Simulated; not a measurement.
# DyClO (P4/nmm): a series of runs

Aim: see how the results for DyClO move with the level of theory and the settings. Levels: r2SCAN, revPBE, BLYP. Tasks: band structure.

Program: an electronic-structure code. These are calculated values, not measurements. Logs are shortened: lines on timing, memory, paths and dates and some standing lists are left out, and cuts for length are marked.

### 1 Starting point

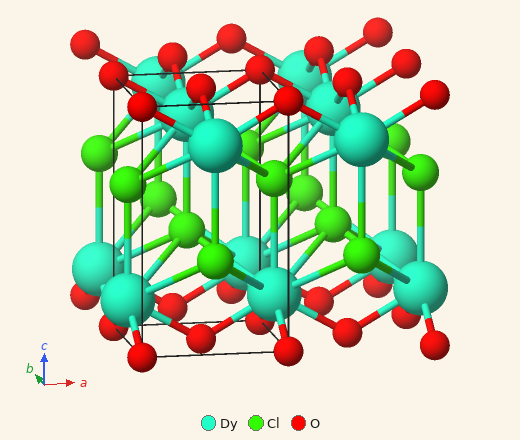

The structure, seen slightly off an axis (dysprosium teal, chlorine green, oxygen red).

The cell is a database's computed one.

### 2 Band structure, r2SCAN, collinear spin, ferromagnetic start

Contents of input.yaml:

```yaml
crystal:
  lattice:
    - [3.910189, 0.0, 0.0]
    - [0.0, 3.910189, 0.0]
    - [0.0, 0.0, 6.723644]
  atoms:
    - { symbol: Dy, position: [0.5, 0.0, 0.833134], spin: 5.0 }
    - { symbol: Dy, position: [0.0, 0.5, 0.166866], spin: 5.0 }
    - { symbol: Cl, position: [0.5, 0.0, 0.372234] }
    - { symbol: Cl, position: [0.0, 0.5, 0.627766] }
    - { symbol: O, position: [0.5, 0.5, 0.0] }
    - { symbol: O, position: [0.0, 0.0, 0.0] }
hamiltonian:
  xc: r2scan
  pseudopotentials: { kind: paw }
magnetization:
  spin_polarized: true
kpoints:
  mp_grid: { grid: [7, 7, 4] }
  band_path:
    path:
      - [[0.0, 0.0, 0.0], [0.0, 0.5, 0.0], [0.5, 0.5, 0.0], [0.0, 0.0, 0.0], [0.0, 0.0, 0.5], [0.0, 0.5, 0.5], [0.5, 0.5, 0.5], [0.0, 0.0, 0.5]]
      - [[0.0, 0.5, 0.0], [0.0, 0.5, 0.5]]
      - [[0.5, 0.5, 0.0], [0.5, 0.5, 0.5]]
    npoints: 14
scf:
  occupations: { method: fermi_dirac, width: 0.05 }
  n_extra_bands: 15
output:
  forces: true
  stress: true
  eigenvalues: true
  fatbands: true
```

Potentials or basis: built-in PAW.

On the command line:

```sh
> dft run input.yaml --threads 2 --pin off --max-ram 5632MiB --backend cpu --events-out ev --progress --plain --runs-dir out
```

The program printed:

```text
Warning: RAYON_NUM_THREADS=2 ignored (pool sized by the plan → 2); use --threads N
Dy: projections on atomic orbitals take those of the free atom [Kr 4d10] 4f10 5s2 5p6 5d0 6s2, of charge +0.00 (hamiltonian.pseudopotentials.projection_atoms); the dataset's partial waves leave at most 3.1e-4 of an orbital's norm unspanned inside its sphere
scf.n_extra_bands = 15 over 33 filled bands (N_el = 66.0): the run solves 48 bands
Engine: dft, x86_64-unknown-linux-gnu
Pseudopotentials: kind: paw
Pseudopotential: Dy, paw, valence charge 20, recommended cutoff 500 eV (meta_gga), Dy.paw
Pseudopotential: Cl, paw, valence charge 7, recommended cutoff 500 eV (meta_gga), Cl.paw
Pseudopotential: O, paw, valence charge 6, recommended cutoff 500 eV (meta_gga), O.paw
Functional definition: r2SCAN
  parameter k0 = 0.174
  parameter k1 = 0.065
  parameter a1 = 4.9479
  exchange = r2scan_x(k0 = k0, k1 = k1, a1 = a1)
  correlation = r2scan_c
Crystal: 6 atoms, lattice volume = 102.802 Å³
Basis set: ecut = 500 eV, 2617 PW (Γ), exchange–correlation on 120×120×200 points (64 copies of the dense FFT grid, shifted against one another)
Bands: 48, of which v1, the nominal top of the filled ones, is band 33 counted from 1 (32 counted from 0)
Symmetry: 16 space group operations
Space group: P4/nmm (ITA 129), of the structure as read, at distance tolerance 4.7e-5 Å
Magnetic group: BNS 129.411 (UNI 1071), of the structure as read, at distance tolerance 4.7e-5 Å
k-points: 30 of 196
Non-local potential: Dy, projectors of the file, l = 0: 3, l = 1: 2, l = 2: 2, l = 3: 3
Non-local potential: Cl, projectors of the file, l = 0: 2, l = 1: 2, l = 2: 2
Non-local potential: O, projectors of the file, l = 0: 2, l = 1: 2, l = 2: 1
PAW form: soft (Blöchl's): semilocal exchange-correlation on the pseudo side does not see the compensation charge
PAW frozen core: Dy, regenerated for the run's functional (the file was generated under x = pbe(κ = 0.804, μ = 0.2195149727645171), c = pbe(β = 0.06672455060314922))
PAW frozen core: Cl, regenerated for the run's functional (the file was generated under x = pbe(κ = 0.804, μ = 0.2195149727645171), c = pbe(β = 0.06672455060314922))
PAW frozen core: O, regenerated for the run's functional (the file was generated under x = pbe(κ = 0.804, μ = 0.2195149727645171), c = pbe(β = 0.06672455060314922))
PAW one-centre angular grid: Dy, 2702 points (default); XC on 160 Gauss nodes
PAW one-centre angular grid: Cl, 302 points (default); XC on 160 Gauss nodes
PAW one-centre angular grid: O, 302 points (default); XC on 160 Gauss nodes
Initial density: superposition of atomic densities (chi_scale 0.1, normalization cell, long waves kept (reshape's long-wave potential 0.07 eV rms))
Starting moments: Σ|m| = 10 μB on 2 of 6 sites
Initial wavefunctions: pseudopotential atomic-orbital guess
Functional: x = r2scan, c = r2scan; τ floored in thin density (d = 2e-4 eV/Å³)
SCF iter   1: F=—  HF=-24555.513950 eV  |F-HF|=—  |Δ(HF+E_count)|=         —  Δρ=4.95e-2 (↑4.95e-2 ↓4.47e-2)  dr2=2.27e1  dr2_τ=1.92e-1  dr2_m=1.92e-1  M=9.760 μB ∫|m|=9.760 μB  β_m=1.00  ethr=3.10e-3  ⟨swp⟩=5.8  Hψ=10640  notcnv=0  defer=6
Mixer restart at iter 1: flushing history
preconditioner: auto → Kerker (q_TF=auto, 2.534 Å⁻¹)  [metal: Δε(μ)=0.002 eV  Ē_g=13.001 eV  σ=0.050 eV  W_gap=0.01  n_scr=36 (ndim 8)  ℏωp=28.8 eV  f_vac=0.000  D(μ)=35.38/eV (n_scr^D=828)]
spin=Collinear: Kerker preconditioning applied to the charge; magnetization (m = ρ↑ − ρ↓) channel mixes plain (no charge-response kernel on spin).
SCF iter   2: F=—  HF=-24554.091388 eV  |F-HF|=—  |Δ(HF+E_count)|=    1.42e0  Δρ=2.99e-2 (↑2.99e-2 ↓2.89e-2)  dr2=1.04e1  dr2_τ=2.35e-2  dr2_m=8.67e-2  M=9.995 μB ∫|m|=10.001 μB  β_m=1.00  ethr=3.10e-3  ⟨swp⟩=3.0  Hψ=6025  notcnv=0  defer=179  κ⁻¹=1.0e0(r=1)
SCF iter   3: F=—  HF=-24553.653326 eV  |F-HF|=—  |Δ(HF+E_count)|=   4.38e-1  Δρ=1.79e-2 (↑1.79e-2 ↓1.44e-2)  dr2=2.76e0  dr2_τ=1.47e-2  dr2_m=3.14e-2  M=10.000 μB ∫|m|=10.094 μB  β_m=1.00  ethr=3.10e-3  ⟨swp⟩=3.6  Hψ=6223  notcnv=0  defer=167  κ⁻¹=6.5e-2(r=2)
SCF iter   4: F=—  HF=-24554.185891 eV  |F-HF|=—  |Δ(HF+E_count)|=   5.33e-1  Δρ=1.47e-2 (↑1.24e-2 ↓1.47e-2)  dr2=1.17e0  dr2_τ=5.57e-3  dr2_m=1.14e-2  M=10.000 μB ∫|m|=10.058 μB  β_m=1.00  ethr=3.10e-3  ⟨swp⟩=2.5  Hψ=4767  notcnv=0  defer=382  κ⁻¹=2.3e-2(r=3)
SCF iter   5: F=—  HF=-24554.972581 eV  |F-HF|=—  |Δ(HF+E_count)|=   7.87e-1  Δρ=1.21e-2 (↑9.30e-3 ↓1.21e-2)  dr2=6.27e-1  dr2_τ=3.44e-3  dr2_m=1.85e-2  M=10.000 μB ∫|m|=10.025 μB  β_m=1.00  ethr=1.77e-3  ⟨swp⟩=3.0  Hψ=5170  notcnv=0  defer=382  κ⁻¹=5.9e-3(r=4)
[... 30 lines left out ...]
SCF iter  30: F=—  HF=-24555.495978 eV  |F-HF|=—  |Δ(HF+E_count)|=   3.12e-8  Δρ=6.16e-6 (↑3.49e-6 ↓6.16e-6)  dr2=7.09e-8  dr2_τ=6.10e-10  dr2_m=1.37e-8  M=10.000 μB ∫|m|=10.029 μB  β_m=1.00  ethr=5.64e-10  ⟨swp⟩=2.5  Hψ=4922  notcnv=0  defer=177  κ⁻¹=1.1e-2(r=3)
SCF iter  31: F=-24555.495978 eV  HF=-24555.495978 eV  |F-HF|=1.32e-9  |Δ(HF+E_count)|=   7.05e-9  Δρ=2.36e-6 (↑2.36e-6 ↓2.19e-6)  dr2=2.16e-8  dr2_τ=1.78e-10  dr2_m=1.23e-10  M=10.000 μB ∫|m|=10.029 μB  ethr=1.07e-10  ⟨swp⟩=10.0  Hψ=14115  notcnv=0
SCF 1 converged in 31 iterations: F = -24555.495978 eV  dr2 = 2.16e-8
Symmetry: 8 space group operations
k-points: 30 of 196 (time reversal used)
Initial density: read from a saved state, or passed on in memory by an earlier SCF of this step, an earlier step, the calling program or the single point that the run made first
Starting moments: Σ|m| = 10 μB on 2 of 6 sites; this step starts from the density that it was given
iter 1 solved again at ethr=4.50e-11 eV; its pass at ethr=1.52e-6 eV (dr2=2.97e-8 eV) is discarded
SCF iter   1: F=—  HF=-24555.495978 eV  |F-HF|=—  |Δ(HF+E_count)|=         —  Δρ=2.36e-6 (↑2.36e-6 ↓2.19e-6)  dr2=2.16e-8  dr2_τ=1.78e-10  dr2_m=1.25e-10  M=10.000 μB ∫|m|=10.029 μB  ethr=4.50e-11  ⟨swp⟩=1.7  Hψ=31202  notcnv=0
preconditioner: auto → Resta (q_TF=auto, 2.534 Å⁻¹)  ε∞=5.5  [insulator: Δε(μ)=1.132 eV  Ē_g=13.651 eV  σ=0.050 eV  W_gap=1.00  n_scr=36 (ndim 8)  ℏωp=28.8 eV  f_vac=0.005  D(μ)=0.00/eV (n_scr^D=0)  ε∞_Penn≈5.5]
spin=Collinear: Resta preconditioning applied to the charge; magnetization (m = ρ↑ − ρ↓) channel mixes plain (no charge-response kernel on spin).
SCF iter   2: F=—  HF=-24555.495978 eV  |F-HF|=—  |Δ(HF+E_count)|=   1.60e-7  Δρ=2.31e-5 (↑1.02e-5 ↓2.31e-5)  dr2=7.69e-7  dr2_τ=7.50e-9  dr2_m=9.03e-8  M=10.000 μB ∫|m|=10.029 μB  ethr=1.52e-6  ⟨swp⟩=1.0  Hψ=7980  notcnv=0
SCF iter   3: F=-24555.495978 eV  HF=-24555.495978 eV  |F-HF|=6.42e-9  |Δ(HF+E_count)|=   1.74e-7  Δρ=1.66e-6 (↑1.35e-6 ↓1.66e-6)  dr2=6.42e-9  dr2_τ=1.60e-10  dr2_m=2.67e-10  M=10.000 μB ∫|m|=10.029 μB  ethr=1.52e-10  ⟨swp⟩=2.0  Hψ=7930  notcnv=0
an SCF along what the orbitals of the run's state read of its open shells (or to have them read: on a GPU, or by another smearing), with 8 of the crystal's symmetry operations given up, reached no lower state that the run goes on to. This is no proof of a minimum
k-points: 48 of 196
iter 1 solved again at ethr=3.99e-11 eV; its pass at ethr=1.52e-6 eV (dr2=2.63e-8 eV) is discarded
SCF iter   1: F=—  HF=-24555.495978 eV  |F-HF|=—  |Δ(HF+E_count)|=         —  Δρ=2.36e-6 (↑2.36e-6 ↓2.19e-6)  dr2=2.16e-8  dr2_τ=1.78e-10  dr2_m=1.25e-10  M=10.000 μB ∫|m|=10.029 μB  ethr=3.99e-11  ⟨swp⟩=1.7  Hψ=49941  notcnv=0
spin=Collinear: Resta preconditioning applied to the charge; magnetization (m = ρ↑ − ρ↓) channel mixes plain (no charge-response kernel on spin).
SCF iter   2: F=—  HF=-24555.495978 eV  |F-HF|=—  |Δ(HF+E_count)|=   1.30e-7  Δρ=2.21e-5 (↑9.58e-6 ↓2.21e-5)  dr2=6.97e-7  dr2_τ=6.66e-9  dr2_m=8.55e-8  M=10.000 μB ∫|m|=10.029 μB  ethr=1.52e-6  ⟨swp⟩=1.0  Hψ=12768  notcnv=0
SCF iter   3: F=-24555.495978 eV  HF=-24555.495978 eV  |F-HF|=7.05e-9  |Δ(HF+E_count)|=   1.41e-7  Δρ=1.62e-6 (↑1.33e-6 ↓1.62e-6)  dr2=7.67e-9  dr2_τ=1.25e-10  dr2_m=2.54e-10  M=10.000 μB ∫|m|=10.029 μB  ethr=1.52e-10  ⟨swp⟩=2.1  Hψ=12660  notcnv=0
an SCF along what the orbitals of the run's state read of its open shells (or to have them read: on a GPU, or by another smearing), with 8 of the crystal's symmetry operations given up (48 k-points in place of 30), reached no lower state that the run goes on to. This is no proof of a minimum
this state was not tested for a lower state beside it, because the mixer in use, unlike msr1, does not test its closes by its own steps (another_mixer; see scf.mixing.algorithm and scf.lower_state_search)
NSCF: frozen V_eff on 129 k-points
SCF converged after 31 iterations
Magnetization: 10.0000 μB (38.0000 up, 28.0000 down)
Absolute magnetization: 10.0223 μB (∫|ρ↑−ρ↓|, with the PAW one-centre terms)
Spin contamination: 0.0138 ħ² per cell (⟨S²⟩ above its minimum at these occupations)
Per-site moments (μB) at R_I (Å): [(4.8957335073228965, 0.9298340068138868), (4.8957335073228965, 0.9298340068138868), (0.00014317632131668822, 1.2748490204353133), (0.0001431763213168455, 1.2748490204353133), (0.026857616570245206, 0.9298340068138868), (0.02685761657024536, 0.9298340068138868)]
Free energy (F): -24555.495978 eV
Harris-Foulkes:  -24555.495978 eV  (|F-HF|=1.32e-9)
Internal energy: -24555.495975 eV  (E = F + TS)
E sigma→0 (E₀):  -24555.495976 eV
Entropy (-TS):   -0.000003 eV (-0.000 meV/atom)
Fermi energy:    10.574186 eV
--- Per-component energies (eV) ---
  E_band       = -56.383496
  E_kinetic    = 1423.887477
  E_local      = -8932.448434  (includes V_loc(G=0)·N_el)
  E_nonlocal   = 1657.905966
  E_hartree    = 3699.122128
  E_xc         = -718.595965
  E_vxc        = -963.010843  (∫ρ·V_xc dr)
  E_paw        = -15486.202798  (= ΣΔE_a)
  E_vpaw       = -696.038052  (= ΣTr[D̂ρ^β])
  E_aug_tail   = 0.002145  (compensation charges beyond the density's cutoff)
  E_vtau       = 55.079511  (kinetic-family band-sum trace: ∫τ·v_τ [+ j·A + Jᵃ·Aᵃ] dr)
  E_ewald      = -6199.802659
  E_core_change = 0.636165  (= ΣΔE_core)
  E_smearing   = -0.000003  (= −TS)
  E_closure    = 0.000000  (closes the sum)
  Σ components = -24555.495978   (vs F -24555.495978, Δ=0.00e0)
--- Forces (eV/Å), atoms counted from 1 ---
  atom   1  Dy     0.00000000     0.00000000    -0.02510163
  atom   2  Dy     0.00000000     0.00000000     0.02510163
  atom   3  Cl     0.00000000     0.00000000    -0.18813527
  atom   4  Cl     0.00000000     0.00000000     0.18813527
  atom   5  O      0.00000000     0.00000000    -0.00000000
  atom   6  O      0.00000000     0.00000000     0.00000000
  max |Σ_I F_I| component: 1.08e-19 eV/Å
--- Stress (GPa, compression-positive) ---
       -1.128572       0.000000       0.000000
        0.000000      -1.128572       0.000000
        0.000000       0.000000      -1.259593
  P = ⅓ Tr σ = -1.1722 GPa (-11.722 kbar)
--- Band table (eV; the first three rows and the last of 60) ---
  k-point 0 ↑: bands = ["-38.1924", "-38.1469", "-13.5972", "-13.3472", "-13.3472", "-13.1439", "-13.1439", "-12.8305", "-8.0840", "-7.9963", "-5.6795", "-4.9404", "5.1313", "5.4803", "5.4803", "5.5107", "5.5107", "5.6633", "5.8382", "5.8550", "5.8804", "5.8997", "5.9342", "5.9342", "6.2638", "6.4413", "6.6109", "6.6892", "6.6892", "6.9186", "6.9186", "7.2619", "7.2619", "7.8617", "7.8617", "8.1760", "8.7324", "8.7324", "14.3392", "14.5164", "14.6224", "15.0664", "16.1156", "16.2480", "17.3853", "17.4899", "17.4899", "18.5412"]
  k-point 1 ↑: bands = ["-38.1924", "-38.1470", "-13.5910", "-13.3466", "-13.3466", "-13.1444", "-13.1444", "-12.8429", "-8.0839", "-7.9610", "-5.7477", "-4.8947", "4.9357", "5.4741", "5.4741", "5.4948", "5.4948", "5.6634", "5.8386", "5.8819", "5.8992", "5.9543", "5.9622", "5.9622", "6.1950", "6.4332", "6.6084", "6.6084", "6.8170", "6.9807", "6.9807", "7.2557", "7.2557", "7.9458", "7.9458", "8.0202", "8.6747", "8.6747", "14.6048", "14.6602", "14.8484", "15.6224", "16.1696", "16.2913", "16.7384", "17.5999", "17.5999", "18.1461"]
  k-point 2 ↑: bands = ["-38.1923", "-38.1470", "-13.5845", "-13.3461", "-13.3461", "-13.1450", "-13.1450", "-12.8555", "-8.0839", "-7.9246", "-5.8118", "-4.8543", "4.7786", "5.4605", "5.4605", "5.4881", "5.4881", "5.6634", "5.8391", "5.8835", "5.8986", "5.9902", "5.9902", "6.0271", "6.1537", "6.4251", "6.5471", "6.5471", "7.0211", "7.0211", "7.0242", "7.2496", "7.2496", "7.8243", "8.0480", "8.0480", "8.5989", "8.5989", "14.7014", "15.0654", "15.4531", "15.9831", "16.0001", "16.0890", "16.9942", "17.3125", "17.8539", "17.8539"]
  k-point 29 ↓: bands = ["-35.4872", "-35.4842", "-12.6027", "-12.5754", "-11.4240", "-11.3660", "-11.3195", "-11.2721", "-6.7127", "-6.6955", "-5.2030", "-5.1589", "4.8934", "5.1945", "5.3604", "5.7300", "7.3151", "7.3475", "7.4168", "7.5068", "7.7106", "7.7317", "7.8724", "8.0013", "9.7308", "9.7310", "9.7579", "9.7613", "11.4716", "11.4964", "11.6533", "11.6676", "11.9493", "11.9651", "13.0377", "13.0396", "13.2554", "13.2573", "16.0595", "16.3201", "16.4324", "16.5464", "16.7527", "17.0646", "17.4475", "17.5026", "18.6183", "18.8467"]
```

It took 2.6 min on 2 threads of Intel Xeon Platinum 8488C (Sapphire Rapids), shared host; peak memory 1.7 GiB.

Results:

```yaml
Free_energy: -24555.4960 eV
Pressure: -1.2 GPa
Band_gap_on_the_k_mesh: 1.13 eV, direct
Band_gap_along_the_path: 1.13 eV, direct
Net_moment: 10.00 μB per cell
Absolute_moment: 10.02 μB per cell
Site_moments: Dy +4.90; Cl +0.00; O +0.03 μB
```

Stress tensor (GPa, compression positive):
```
-1.13  0.00  0.00
 0.00 -1.13  0.00
 0.00  0.00 -1.26
```

Levels at the corners of the path, in eV from the valence-band top:
Spin up:
| point | band 35 | band 36 | band 37 | band 38 | band 39 | band 40 | band 41 | band 42 |
| --- | --- | --- | --- | --- | --- | --- | --- | --- |
| Γ | -2.14 | -1.83 | -1.27 | -1.27 | 4.33 | 4.51 | 4.62 | 5.06 |
| X | -2.40 | -2.40 | -1.87 | -1.87 | 4.80 | 4.80 | 5.10 | 5.10 |
| M | -1.84 | -1.84 | -1.64 | -1.64 | 4.92 | 4.92 | 6.12 | 6.12 |
| Γ | -2.14 | -1.83 | -1.27 | -1.27 | 4.33 | 4.51 | 4.62 | 5.06 |
| Z | -1.96 | -1.96 | -1.41 | -1.41 | 4.70 | 5.06 | 5.45 | 5.98 |
| R | -2.18 | -2.18 | -1.58 | -1.58 | 4.75 | 4.75 | 5.65 | 5.65 |
| A | -1.93 | -1.93 | -1.84 | -1.84 | 5.80 | 5.80 | 5.81 | 5.81 |
| Z | -1.96 | -1.96 | -1.41 | -1.41 | 4.70 | 5.06 | 5.45 | 5.98 |
| X | -2.40 | -2.40 | -1.87 | -1.87 | 4.80 | 4.80 | 5.10 | 5.10 |
| R | -2.18 | -2.18 | -1.58 | -1.58 | 4.75 | 4.75 | 5.65 | 5.65 |
| M | -1.84 | -1.84 | -1.64 | -1.64 | 4.92 | 4.92 | 6.12 | 6.12 |
| A | -1.93 | -1.93 | -1.84 | -1.84 | 5.80 | 5.80 | 5.81 | 5.81 |
Spin down:
```tsv
point	band 25	band 26	band 27	band 28	band 29	band 30	band 31	band 32
Γ	-0.25	-0.25	-0.02	-0.02	1.15	1.16	1.72	1.72
X	-0.26	-0.26	-0.20	-0.20	1.31	1.31	1.71	1.71
M	-0.28	-0.28	-0.25	-0.25	1.51	1.51	1.64	1.64
Γ	-0.25	-0.25	-0.02	-0.02	1.15	1.16	1.72	1.72
Z	-0.23	-0.23	0.00	0.00	1.13	1.18	1.72	1.72
R	-0.26	-0.26	-0.19	-0.19	1.33	1.33	1.70	1.70
A	-0.28	-0.28	-0.25	-0.25	1.51	1.51	1.64	1.64
Z	-0.23	-0.23	0.00	0.00	1.13	1.18	1.72	1.72
X	-0.26	-0.26	-0.20	-0.20	1.31	1.31	1.71	1.71
R	-0.26	-0.26	-0.19	-0.19	1.33	1.33	1.70	1.70
M	-0.28	-0.28	-0.25	-0.25	1.51	1.51	1.64	1.64
A	-0.28	-0.28	-0.25	-0.25	1.51	1.51	1.64	1.64
```

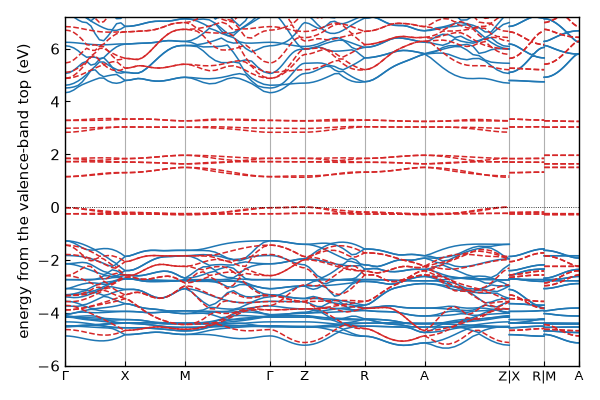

Bands along the path; spin up solid blue, spin down dashed red. Deeper bands lie below the picture.

Caveat: the magnetic or orbital state may not be the lowest; spin-orbit coupling is left out, which moves the levels of the heavy elements; without U or exact exchange the open f shell lies at the Fermi level, which spoils levels, moments and volumes; the PAW data sets come from PBE, with cores solved anew for the run's functional, which leaves a small shift of forces and pressure.

(Continued in part 2 of 2.)
